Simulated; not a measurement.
# Calculations on P

Part 1: Relaxation

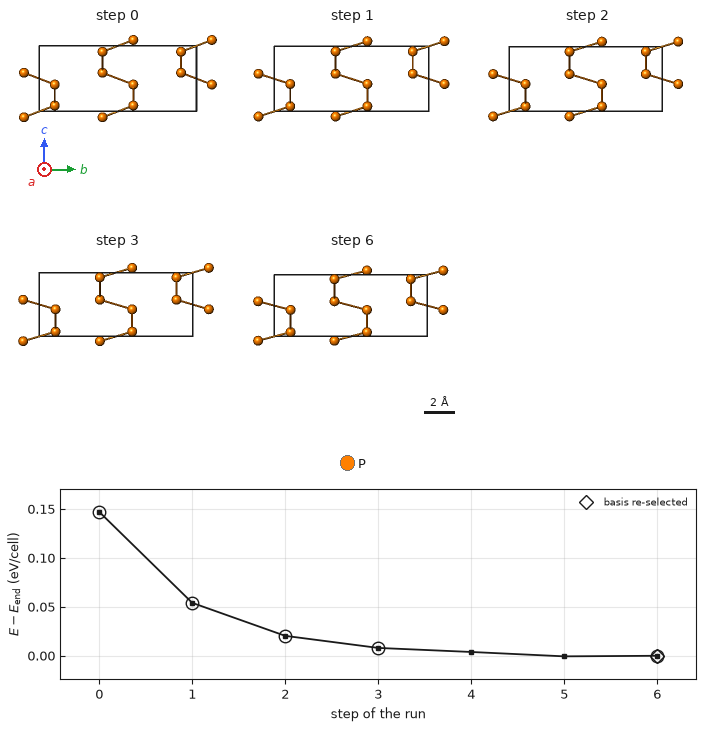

Frames of a relaxation of solid P (set up in Cmce) (coarse preliminary run), marked on the history of the run. Style: ball-and-stick. Shown: the conventional cell (2 times the calculation's cell), along the a axis. Lengths and directions refer to the drawn axes.

All numbers below come from DFT PBEsol, scalar-relativistic, plane waves, PAW.

Input
```yaml
crystal:
  lattice:
    - [1.655, -5.25, 0.0]
    - [1.655, 5.25, 0.0]
    - [0.0, 0.0, 4.38]
  atoms:
    - { symbol: P, position: [0.098, 0.902, 0.91] }
    - { symbol: P, position: [0.598, 0.402, 0.59] }
    - { symbol: P, position: [0.902, 0.098, 0.09] }
    - { symbol: P, position: [0.402, 0.598, 0.41] }
basis:
  ecutwfc: 420
kpoints:
  mp_grid: { grid: [6, 6, 4] }
hamiltonian:
  xc: pbesol
scf:
  occupations: { method: gaussian, width: 0.1 }
output:
  forces: true
  stress: true
  eigenvalues: true
relax:
  adjacent_minimum: "off"
  f_tol: 0.05
  max_steps: 80
  cell: { stress_tol: 0.5 }
```

Command:
```bash
dft run input.yaml --threads 1 --pin off --max-ram 2560MiB --backend cpu --events-out ev --progress --plain --runs-dir out
```

Question: Describe the path.

Answer: The largest moves relative to the cell, 0.12 Å, are those of P1, P2, P3 and P4. P4 goes along [0 1 2]. The volume changes by −7.5 %, with a 3.310 → 3.353 Å (+1.3 %), b 10.500 → 10.206 Å (−2.8 %), c 4.380 → 4.115 Å (−6.0 %). Near-neighbour distances that change, for instance: P1–P2 2.169 → 2.238 Å, P1–P3 2.204 → 2.246 Å. Bond angles that change, for instance: P2–P1–P3 103.4° → 99.8°, P2–P1–P2 99.5° → 97.0°. The space group stays Cmce (No. 64). The energy falls by 0.147 eV per cell of the calculation in 5 accepted moves (6 points after the start). Largest force component: 0.82 eV/Å at the start, 0.0091 eV/Å at the end. Pressure: 3.35 GPa at the start and −0.05 GPa at the end. The SCF was repeated once at an unchanged geometry on a basis and grid sized afresh for the cell, which shifted the energy by 0.6 meV per cell of the calculation at most. Energy changes below include the shifts from bases selected anew. From step 0 to 1: P atoms move most (0.07 Å), volume −5.0 %, energy −93.0 meV per cell of the calculation. From step 1 to 2: P atoms move most (0.03 Å), volume +1.5 %, energy −33.8 meV per cell of the calculation. From step 2 to 3: volume −1.3 %, energy −12.3 meV per cell of the calculation. From step 3 to 6: P atoms move most (0.02 Å), volume −2.8 %, energy −8.0 meV per cell of the calculation.

Limits of the set-up: without a dispersion correction the spacing of layers or molecules that only dispersion holds together is unreliable.

Part 2: Relaxation

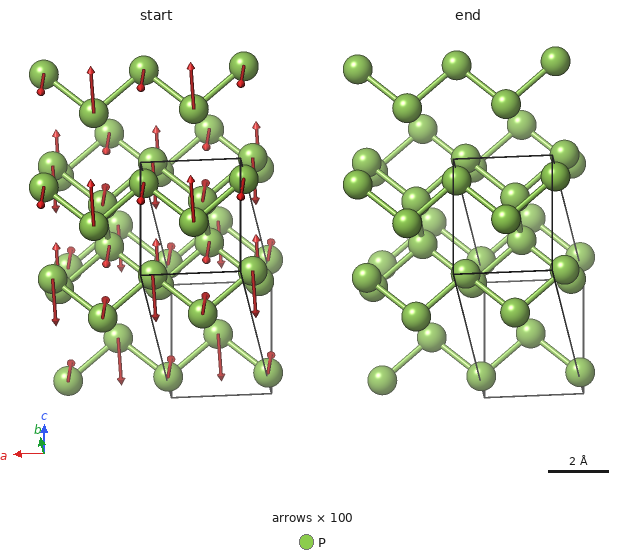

The structure of crystalline P (set up in Cmce) before (left) and after (right) a relaxation, at one scale. The red arrows give the displacements (the part carried along by the change of the cell is left out), 100 times their true length.

The picture is a ball-and-stick view of the conventional cell (2 times the calculation's cell), repeated 2 × 1 × 2 with one cell outlined, seen from a free direction. Lengths and directions refer to the drawn axes.

All numbers below come from an electronic-structure code, DFT PBEsol, scalar-relativistic, plane waves, PAW.

The input:
```yaml
crystal:
  lattice:
    - [1.6766815189, -5.1027934475, 0.0]
    - [1.6766815189, 5.1027934475, 0.0]
    - [0.0, 0.0, 4.1150470762]
  atoms:
    - { symbol: P, position: [0.1063699599, 0.8936300401, 0.9300867136] }
    - { symbol: P, position: [0.6063699599, 0.3936300401, 0.5699132864] }
    - { symbol: P, position: [0.8936300401, 0.1063699599, 0.0699132864] }
    - { symbol: P, position: [0.3936300401, 0.6063699599, 0.4300867136] }
basis:
  ecutwfc: 420
kpoints:
  mp_grid: { grid: [14, 14, 10] }
hamiltonian:
  xc: pbesol
scf:
  occupations: { method: gaussian, width: 0.1 }
output:
  forces: true
  stress: true
  eigenvalues: true
  write_density: true
  write_potential: true
  elf: true
  volumetric_format: npy
relax:
  adjacent_minimum: "off"
  f_tol: 0.005
  max_steps: 80
  cell: { stress_tol: 0.05 }
```

Launched with:
```bash
dft run input.yaml --threads 1 --pin off --max-ram 2560MiB --backend cpu --events-out ev --progress --plain --runs-dir out
```

Summarise the run.

The energy falls by 1.1 meV per atom in 4 accepted moves (5 points after the start). Largest force component: 0.023 eV/Å at the start, 0.0033 eV/Å at the end. Pressure: −0.08 GPa at the start and 0.00 GPa at the end. The SCF was repeated once at an unchanged geometry on a basis and grid sized afresh for the cell, which shifted the energy by 0.1 meV per atom at most. The largest moves relative to the cell, 0.017 Å, are those of P1, P2, P3 and P4. P2 goes along [0 1 3]. The volume changes by +1.7 %, with a 3.353 → 3.317 Å (−1.1 %), b 10.206 → 10.291 Å (+0.8 %), c 4.115 → 4.197 Å (+2.0 %). Among the contacts that change: P1–P2 2.238 → 2.228 Å, P1–P3 2.246 → 2.252 Å. The space group stays Cmce (No. 64). Cost: 2.9 min on 1 thread of Arm Neoverse V1 (shared host), peak memory 0.59 GiB.

Limits of the set-up: without a dispersion correction the spacing of layers or molecules that only dispersion holds together is unreliable.

Part 3: A change

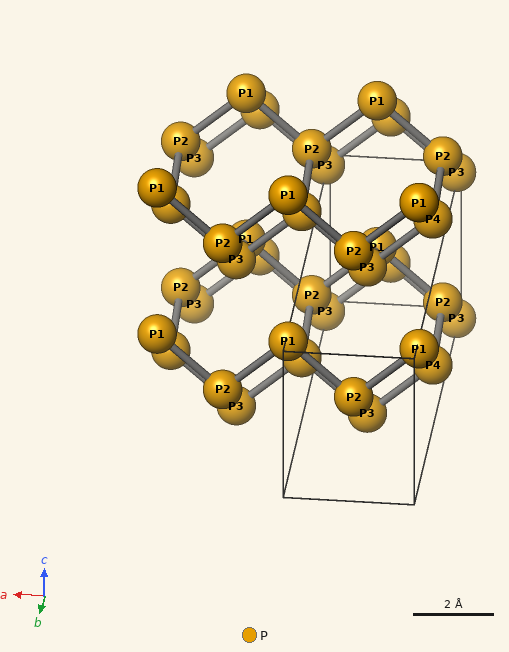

Reference structure: a crystal of P (set up in Cmce). The picture is a ball-and-stick view of the conventional cell (2 times the calculation's cell), repeated 2 × 1 × 2 with one cell outlined, seen from a free direction. Lengths and directions refer to the drawn axes.

These are results of DFT PBEsol, scalar-relativistic, plane waves, PAW, not measurements. (plane-wave cutoff 420 eV; occupations gaussian; smearing width 0.1 eV; no spin polarisation) The k-mesh is chosen for each cell (14×14×10, 10×10×10).

Now this is done to it. Every phosphorus atom is replaced by bismuth, which gives Bi. Cell and atoms are relaxed again (to zero pressure within 0.1 GPa, forces under 0.01 eV/Å).

Question: Predict the response.

Answer: The volume per atom goes from 17.91 to 33.23 Å³. The drawn cell changes as follows: a 3.317 → 4.517 Å (+36.2 %), b 10.291 → 12.418 Å (+20.7 %), c 4.197 → 4.739 Å (+12.9 %); the volume changes by +85.5 %. The space group stays Cmce (No. 64).

Drawn alike, the variant:

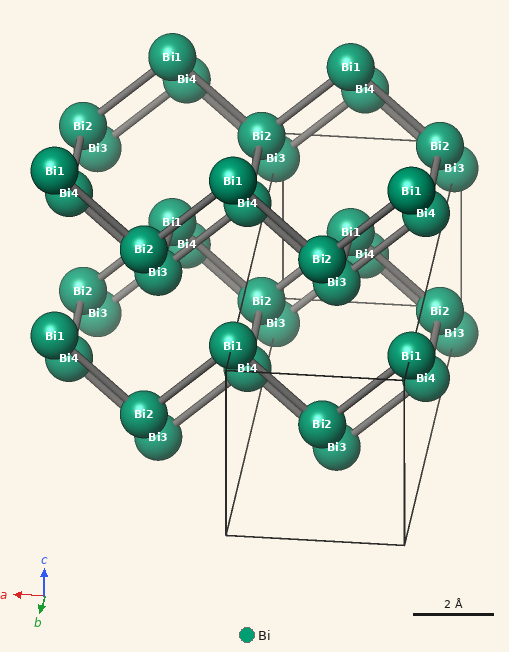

Limits of the set-up: without a dispersion correction the spacing of layers or molecules that only dispersion holds together is unreliable.

Part 4: A change

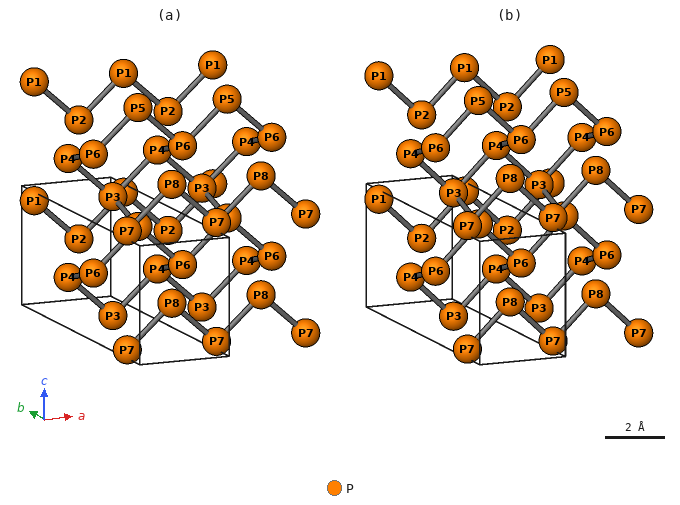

Left: crystalline P (set up in Cmce). Right: the same structure after one change, at the same scale. The picture is a ball-and-stick view of the cell of the calculation, repeated 2 × 1 × 2 with one cell outlined, seen slightly off an axis.

Level of theory: DFT PBE+D3(BJ), scalar-relativistic, plane waves, PAW. Set-up: plane-wave cutoff 420 eV; k-point mesh 10 × 4 × 8; occupations gaussian; smearing width 0.1 eV; no spin polarisation.

**Which change leads from the left to the right?**

Biaxial strain in the a–b plane, −4.0 %, is applied. The c axis and the atoms are relaxed.

**How do the computed properties respond?**

The volume changes by −4.3 %, with a 3.323 → 3.190 Å (−4.0 %), b 10.192 → 9.784 Å (−4.0 %), c 4.167 → 4.326 Å (+3.8 %). The largest moves relative to the cell, 0.035 Å, are those of 8 atoms (P1, P2, P3, P4 and others). P1 goes along [0 −1 −1]. Some distances before and after: P–P 2.228 → 2.197 Å, P–P 2.250 → 2.243 Å. The space group stays Cmce (No. 64). The energy rises by 23.0 meV per atom. Pressure: 0.0 GPa before, 3.7 GPa after. The principal stresses (compression positive) are 7.2 GPa along a, 3.9 GPa along b, none along the third axis.

Part 5: Series

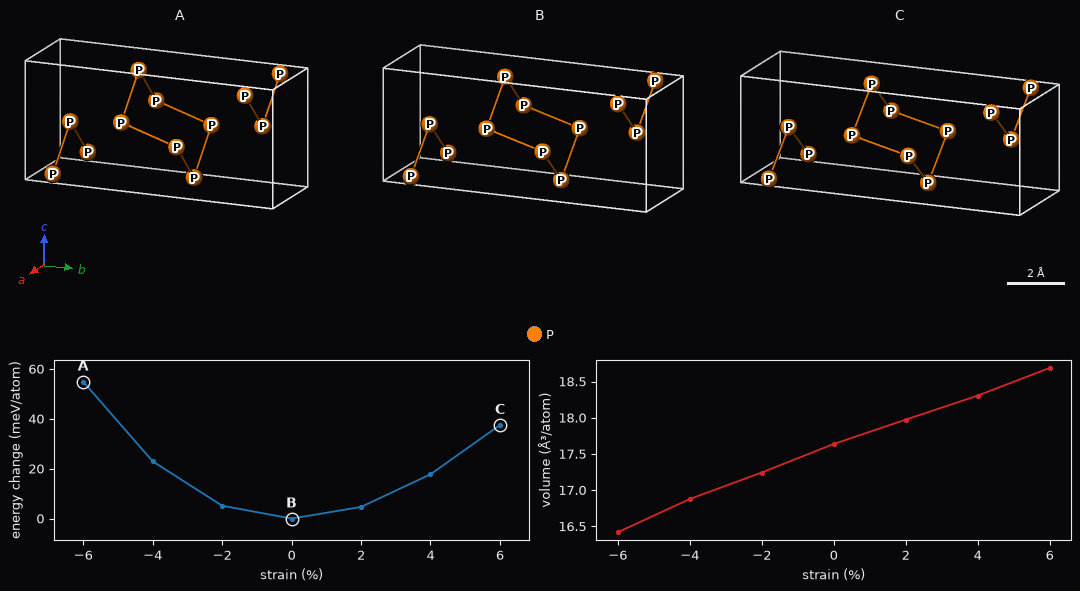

Members of a series of calculations on crystalline P (set up in Cmce), marked on the first curve. Style: ball-and-stick. Shown: the cell of the calculation, slightly off an axis.

Level of theory: DFT PBE+D3(BJ), scalar-relativistic, plane waves, PAW. Settings: plane-wave cutoff 420 eV; k-point mesh 10 × 4 × 8; occupations gaussian; smearing width 0.1 eV; no spin polarisation.

Describe the series.

Biaxial strain in the a–b plane, c and atoms relaxed. A (strain −6.0 %): energy change 54.9 meV/atom, volume 16.42 Å³ per atom. B (strain 0.0 %): energy change 0.0 meV/atom, volume 17.64 Å³ per atom. C (strain 6.0 %): energy change 37.5 meV/atom, volume 18.69 Å³ per atom. The rest compares A with C. Cell: a 3.123 → 3.522 Å (+12.8 %), b 9.580 → 10.803 Å (+12.8 %), c 4.390 → 3.929 Å (−10.5 %). Volume +13.8 %. Among the bonded contacts that change: P–P 2.186 → 2.283 Å, P–P 2.238 → 2.247 Å.
